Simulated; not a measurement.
GeS2, space group P4_2/nmc:1 (No. 137), a = 3.486 Å, b = 3.486 Å, c = 10.843 Å, α = 90.00°, β = 90.00°, γ = 90.00°

```tsv
site	Wyckoff	x	y	z
Ge	2b	0.0000	0.0000	0.5000
S	4d	0.0000	0.5000	0.8687
```

The structure is the input geometry of an electronic-structure calculation and need not be at equilibrium.

Describe the coordination of Ge.

Answer. GeS4: a slightly distorted tetrahedron (coordination number 4, S = 0.48; next best see-saw, S = 8.8). Bonds: 4 × Ge–S 2.25 Å. The next neighbour, not counted, lies at 3.49 Å.

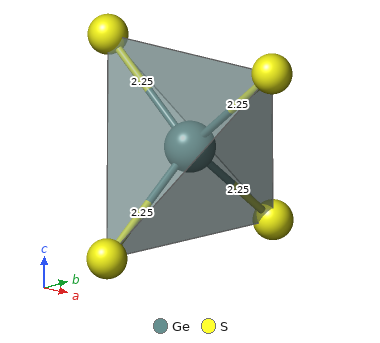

The polyhedron about Ge. Continuous shape measures are computed against ideal polyhedra (0 is ideal; above about 3 the distortion is strong).

Run time: a run of the PBE+D3(BJ) single point behind this took 16 s of wall time on 4 threads of Arm Neoverse N1. Shared host; development build.
